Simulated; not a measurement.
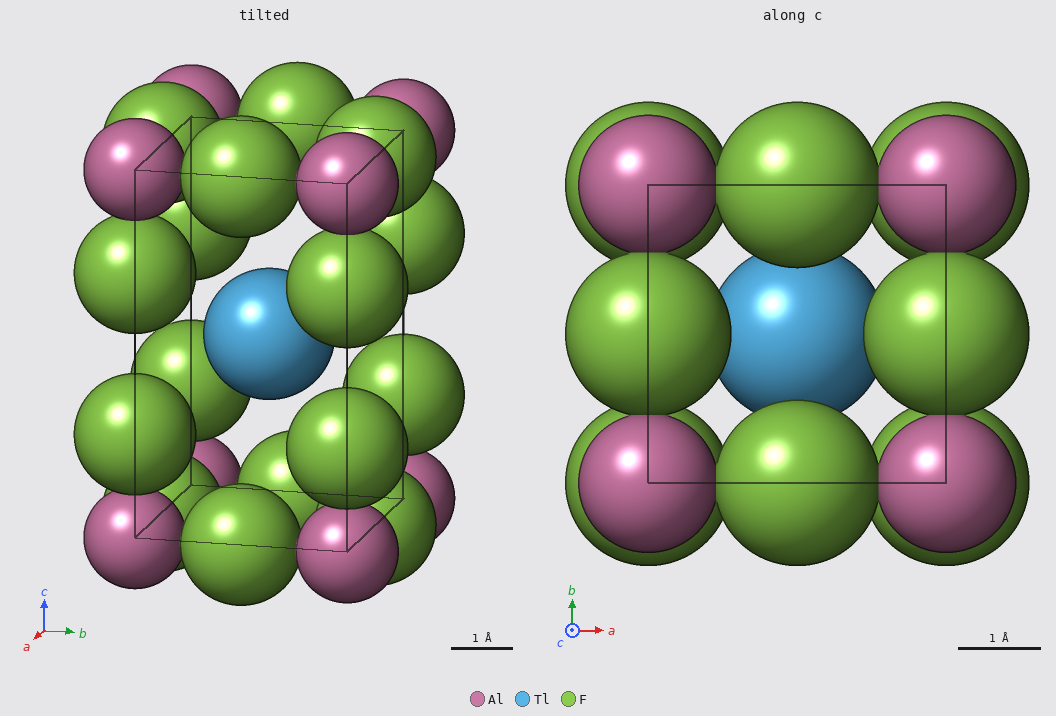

Space-filling representation of a periodic structure, projected slightly off an axis and along the c axis. Thin lines show the conventional unit cell, with boundary atoms drawn in all their periodic places. Cell: a = 3.65 Å, b = 3.65 Å, c = 6.31 Å, α = 90.00°, β = 90.00°, γ = 90.00°.

Its origin is a structure as deposited in the Crystallography Open Database. Earlier steps of the study may have refined or changed the cell and positions. The program was used for an electronic-structure calculation on it.

What structure is drawn here?

The stoichiometry is AlTlF₄. It belongs to space group P4/mmm (No. 123) and has a primitive tetragonal lattice. Content of the cell: 1 Al, 1 Tl, 4 F (Z = 1). The coordination shell of Al holds six F in an octahedral arrangement at about 1.8 Å. F takes two kinds of site: 2f with two Al in a linear arrangement at about 1.8 Å; 2g with one Al at about 1.8 Å.

Calculation details: unnamed code, DFT r2SCAN, scalar-relativistic, plane waves, PAW; plane waves to 500 eV, a 6×6×4 sampling of the Brillouin zone, Gaussian smearing of 0.02 eV, no spin polarisation.

Is the electronic structure metallic or gapped?

An insulator at this level, with a gap of 4.75 eV, indirect.

Give the Bader charge of each element.

Al +2.65 e; Tl +0.90 e; F -0.89 e.

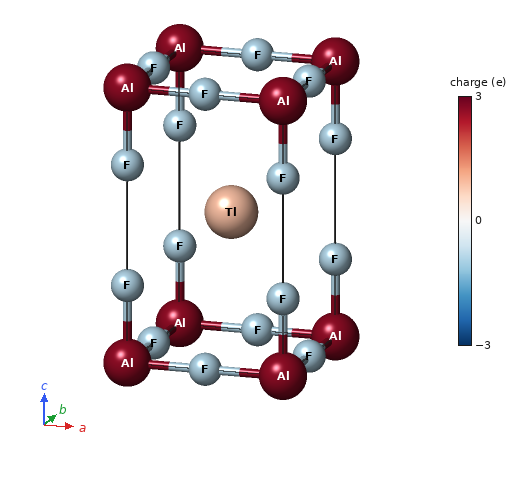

The atoms coloured by those charges. The run's cell of 6 atoms is drawn.

Is the structure in equilibrium?

Yes. All forces vanish to within 0.01 eV/Å. The pressure is 0.0 GPa, close to zero.

Timing: the r2SCAN single point behind this (6 atoms in its input) took 56 s (wall time) on one thread (processor not recorded). Launch command: `dft run input.yaml --threads 1 --pin off --max-ram 2560MiB --backend cpu --events-out ev --progress --plain --runs-dir out`. The program was a development build.
